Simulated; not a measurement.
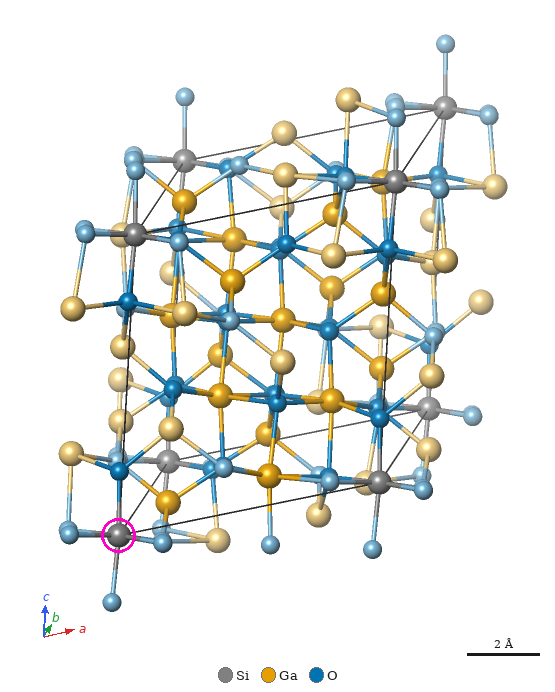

A ball-and-stick rendering, viewed slightly off an axis. Thin lines show the simulation cell, with boundary atoms drawn in all their periodic places. Neighbours across the faces are drawn wherever a bond reaches them, in fainter colours.

The cell is given by a = 7.54 Å, b = 7.65 Å, c = 8.42 Å, α = 72.48°, β = 75.38°, γ = 67.31°.

The composition is Ga₁₅SiO₂₄.

Question: What is the topology of the bonding, in broad terms?

Answer: The bonds build a three-dimensional framework.

Question: Describe the site of the atom marked by a ring.

Answer: It is the only silicon atom in the cell, bonded to six O in a distorted octahedral arrangement at about 1.8 to 1.9 Å.

Starting structure: a structure listed in the Materials Project, repeated into a supercell with a point defect put in. The atoms were relaxed in a fixed cell with DFT PBEsol, scalar-relativistic, plane waves, PAW.

Time and hardware: a run of the PBEsol relaxation behind this (40 atoms in its input) needed 2 min of wall time on 8 threads of Arm Neoverse V2, with a peak memory of 3.5 GiB. The host was shared, and the program was a development build.
